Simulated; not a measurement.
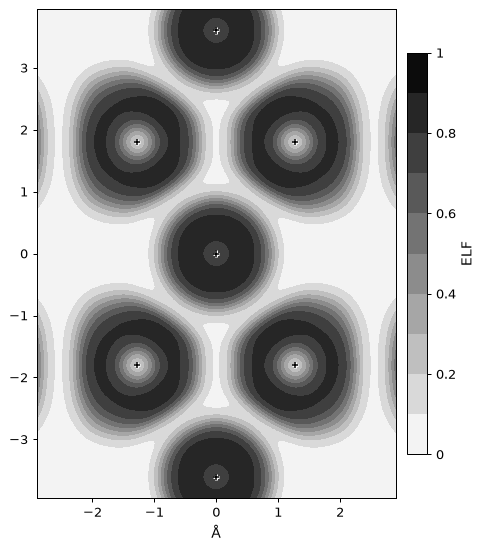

The electron localisation function on a plane through atoms (crosses mark nuclei in the plane).

Level of theory: DFT PBE, scalar-relativistic, plane waves, PAW.

Candidates:
A. CuO2, a = 2.42 Å, b = 6.45 Å, c = 7.07 Å, α = 90.00°, β = 90.00°, γ = 90.00°. Space group Pmmm; a cell that goes back to a database of computed crystals (as listed there, or changed since), not necessarily the ambient phase; not relaxed (largest force 0.7 eV/Å); spin-polarised.
B. ZrO2, a = 3.57 Å, b = 3.57 Å, c = 5.20 Å, α = 90.00°, β = 90.00°, γ = 90.00°. Space group P4₂/nmc; a structure from a database of computed crystals, not necessarily the ambient phase; changed on purpose from its base cell (equal strain along all axes, cell held, atoms relaxed: -1.5 %); computed pressure about 9 GPa in this cell.
C. HfO2, a = 5.10 Å, b = 5.10 Å, c = 5.10 Å, α = 90.00°, β = 90.00°, γ = 90.00°. Space group Fm-3m.

**Which system is this?**

Candidate C: HfO2 on the (110) plane of the conventional cell, which holds Hf and O. Hf–O (2.21 Å): the ELF peaks at about 0.85 in the valence shell of O, 0.6 Å from its nucleus, and drops to about 0.15 between the two atoms: no shared electron pair shows on this line.

Wall time of the runs: PBE cell relaxation (3 atoms), 1.2 s on 4 threads of AMD EPYC 9R45 (Zen 5); PBE relaxation (6 atoms), 6.4 s on one thread of Intel Xeon 6975P-C (Granite Rapids); PBE single point (3 atoms), 42 s on one thread of Intel Xeon 6975P-C (Granite Rapids). This isn't a like-for-like benchmark. The hosts were shared, and the program was a development build.
